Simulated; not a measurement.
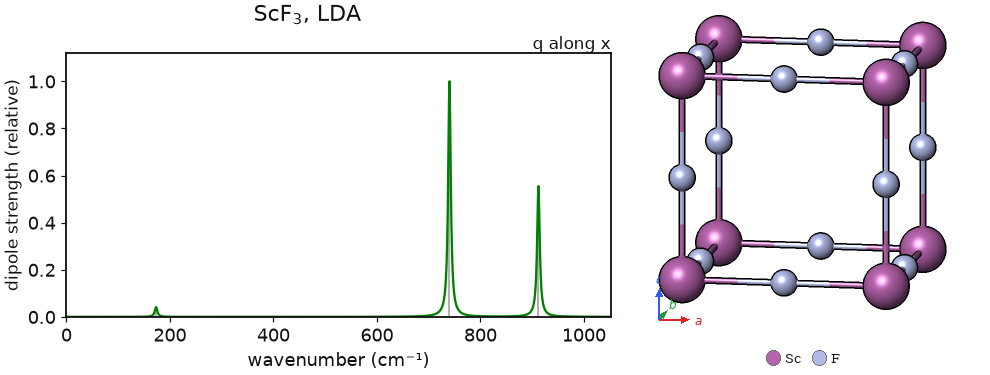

Computed with an electronic-structure code: optical phonons of an insulator on the approach to the zone centre along x, y and z with the field of polar modes, imaginary frequencies are negative; plane waves with PAW datasets. Level: LDA, no spin polarisation.

- wave cutoff: 420 eV
- k mesh: 6×6×6
- occupations: fixed
- pressure: 25 GPa

The given structure:
```
Sc F
1.0
     3.76208    0.00000    0.00000
     0.00000    3.76208    0.00000
     0.00000    0.00000    3.76208
Sc F
1 3
Direct
  0.00000 0.00000 0.00000
  0.50000 0.00000 0.00000
  0.00000 0.50000 0.00000
  0.00000 0.00000 0.50000
```

**Figure.** Polar optical modes, transverse and longitudinal, approaching the zone centre along x for ScF₃, space group Pm-3m (No. 221). Lines are broadened by Lorentzians of 6 cm⁻¹ full width; the spectrum is scaled to its strongest line. Modes with imaginary frequency are left out of the spectrum. The conventional cell is drawn beside the plot.

Imaginary modes appear, the softest at 106.0i cm⁻¹, so the structure is dynamically unstable. The transverse (TO, twofold) lines lie at 740.1 and the longitudinal (LO) ones at 173.2 and 912.0 cm⁻¹, the same along x, y and z by the cubic symmetry.

The LDA phonon run behind this took 48 s of wall time on one thread of Arm Neoverse V1, with a peak memory of 0.58 GiB. The command was `dft run input.yaml --threads 1 --pin off --max-ram 3072MiB --backend cpu --events-out ev --progress --plain --runs-dir out`. The host was shared, so the time is rough. The program was a development build.
